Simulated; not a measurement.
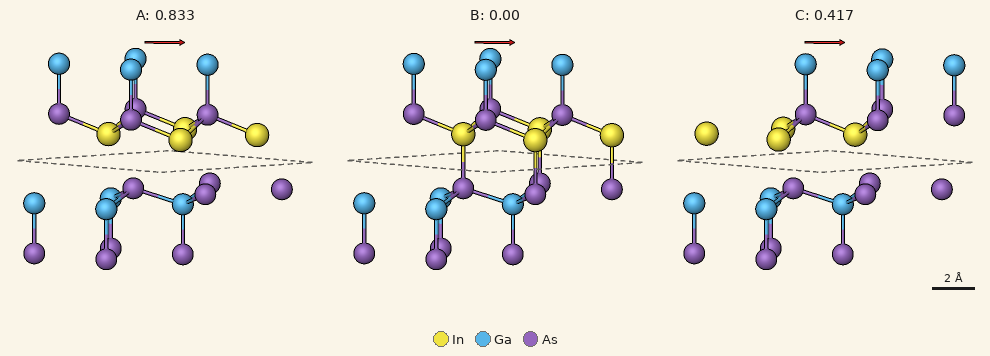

A scan of crystalline InGaAs2 (R3m): the crystal above a cut along the (0 0 −1) plane of the conventional cell (between a plane of As below and one of In above, 2.64 Å apart) is slid rigidly by fractions of an in-plane lattice vector 7.21 Å long (a generalised stacking fault). One cut stands in each cell, which starts 20.5 Å high; nothing is relaxed, and the dashed outline marks the cut, the arrow on top the direction of slip. Style: ball-and-stick. Shown: the layers on both sides of the cut, from the side, nearly along the cut plane.

Computed with DFT r2SCAN, scalar-relativistic, plane waves, PAW. Set-up: plane-wave cutoff 500 eV; k-point mesh 9 × 9 × 2; occupations gaussian; smearing width 0.03 eV; no spin polarisation. Energies (free energies at the smearing named) are counted from the relaxed crystal.

Question: Order these geometries by energy, lowest first.

Answer: Lowest first: B (the slip 0.00, 0 mJ/m²), A (the slip 0.833, 456 mJ/m²), C (the slip 0.417, 1196 mJ/m²). Over the whole scan: the curve starts and ends at zero, since a full lattice vector restores the crystal. Its highest computed point is 1370 mJ/m² at slip 0.333. The points are too sparse to place its extrema closely. Relaxation across the fault would lower the values. The band gap on the mesh, 0.12 eV in the reference, closes at 0.25, 0.333, 0.417, 0.50, 0.667.

Timing: 9 of the runs behind this (r2SCAN single point; inputs of 12 atoms) took 22 to 64 s of wall time each (median 50 s), on 2 threads of AMD EPYC 9R45 (Zen 5). Launch command: `dft run input.yaml --threads 2 --pin off --max-ram 5120MiB --backend cpu --events-out ev --progress --plain --runs-dir out`. The hosts were shared with other jobs. The program was a development build.
